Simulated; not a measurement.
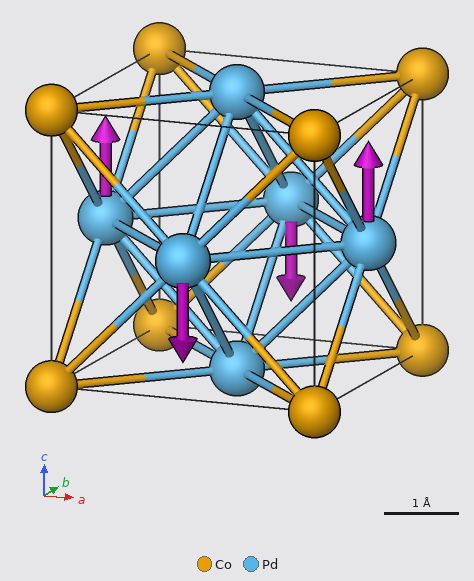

Normal modes of solid CoPd3, space group Pm-3m (No. 221), at the zone centre. The optical levels lie at 133 (×3), 151 (×3), 217 (×3) cm⁻¹. One mode is drawn. The purple arrows give the relative displacements of the atoms. Style: ball-and-stick. Shown: the cell of the calculation, slightly off an axis.

Theory: DFT PBE, scalar-relativistic, plane waves, PAW. Settings: plane-wave cutoff 420 eV; k-point mesh 12 × 12 × 12; occupations gaussian; smearing width 0.2 eV; collinear spin.

The frequencies depend somewhat on the k-mesh and the smearing.

> Which of these frequencies is the drawn mode's?

The level at 133 cm⁻¹. This is the T₂u mode (triply degenerate; one member of the set is drawn), the lowest optical level, silent by symmetry (neither infrared- nor Raman-active). The Co atoms stay at rest; all motion is along c; atoms of one kind move against one another, with no net shift of their sublattice.

Time and hardware: the PBE phonon run behind this took 40 min of wall time on one thread of Arm Neoverse N1, with a peak memory of 2 GiB. The host was shared, so the time is rough. The program was a development build.
